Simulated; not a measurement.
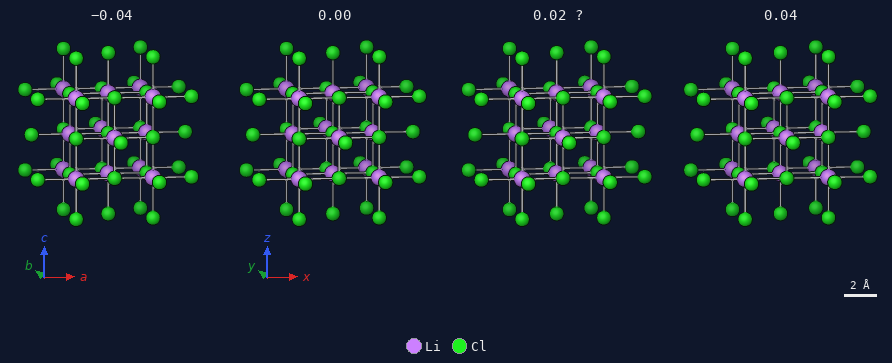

Crystalline LiCl (Fm-3m): the cell is strained along x alone, with the atoms kept at their fractional coordinates. x, y and z are the Cartesian axes of the input. Style: ball-and-stick. Shown: the conventional cell (4 times the calculation's cell), along the b axis, with a slight tilt. Lengths and directions refer to the drawn axes.

These are results of DFT PBE, scalar-relativistic, plane waves, PAW, not measurements. (plane-wave cutoff 420 eV; k-point mesh 8 × 8 × 8; occupations gaussian; smearing width 0.05 eV; no spin polarisation). Energies (free energies at the smearing named) are counted from the cell as listed in its source, which wasn't relaxed.

```csv
strain,energy change (meV/atom)
−0.040,7.20
−0.030,4.23
−0.020,2.10
−0.010,0.72
0.000,0.00
0.010,−0.14
0.020,?
0.030,1.05
0.035,1.60
0.040,2.25
```

> One row is withheld. What is its energy?

A straight line between the two neighbours gives 0.46 meV/atom. A cubic through the four nearest rows (0.000, 0.010, 0.030, 0.035) gives, with Lagrange weights, (−0.1429)(0.00) + (0.6000)(−0.14) + (1.0000)(1.05) + (−0.4571)(1.60) = 0.23 meV/atom. The calculation gives 0.23 meV/atom, so the cubic is right to the digits shown and the straight line 0.23 meV/atom too high, as the curve bends upwards here.

The whole profile:

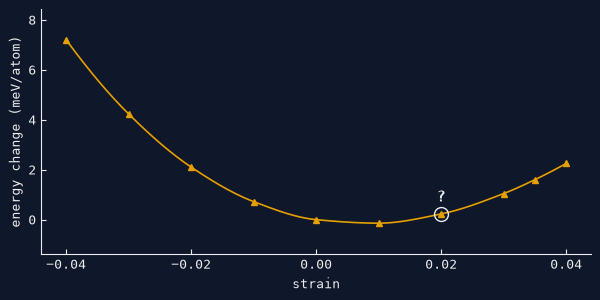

Run times: 10 of the runs behind this (PBE single point; inputs of 2 atoms) took 0.94 to 2.4 s of wall time each (median 1.8 s), on one thread of Arm Neoverse V2 (where recorded). Launch command of the longest: `dft run input.yaml --threads 1 --pin off --max-ram 1228MiB --backend cpu --events-out ev --progress --plain --runs-dir out`. Some hosts were shared, so the times are rough. The program was a development build.
